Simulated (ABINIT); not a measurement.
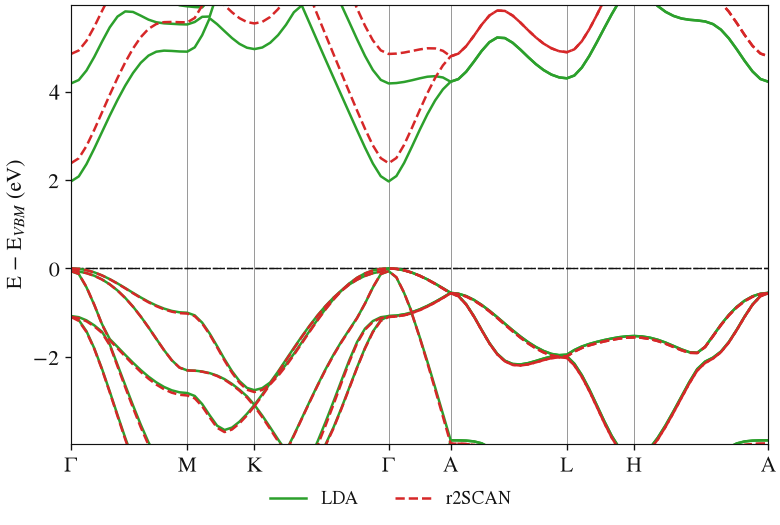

Band structures of wurtzite GaN, space group P6_3mc (No. 186), 4 atoms in the cell (a = 3.180 Å, c = 5.166 Å (hexagonal axes)), by two methods on the same cell. Each is counted from its own valence-band top.

What changes from one method to the other?

LDA gives a gap of 1.97 eV along the path and r2SCAN gives a gap of 2.38 eV along the path. Over the top 3 filled bands the two differ by 0.02 eV on average.

Settings. LDA: JTH PAW LDA v2.0, no spin polarisation, no spin-orbit coupling, 10×10×5 k mesh, 680 eV cutoff, Fermi-Dirac smearing of 0.05 eV (ABINIT). r2SCAN: JTH PAW PBE v2.0, no spin polarisation, no spin-orbit coupling, 10×10×5 k mesh, 844 eV cutoff, Fermi-Dirac smearing of 0.05 eV (ABINIT).

LDA, GGA and most meta-GGA functionals understate gaps. r2SCAN: the PAW data sets were made with another functional.

Timing: of two timed runs behind this (inputs of 4 atoms), the shorter needed 2 min of wall time and the longer 8.4 min, on one thread of Arm Neoverse V2 or Intel Xeon Platinum 8488C (Sapphire Rapids). The hosts were shared with other jobs, which can slow a run.
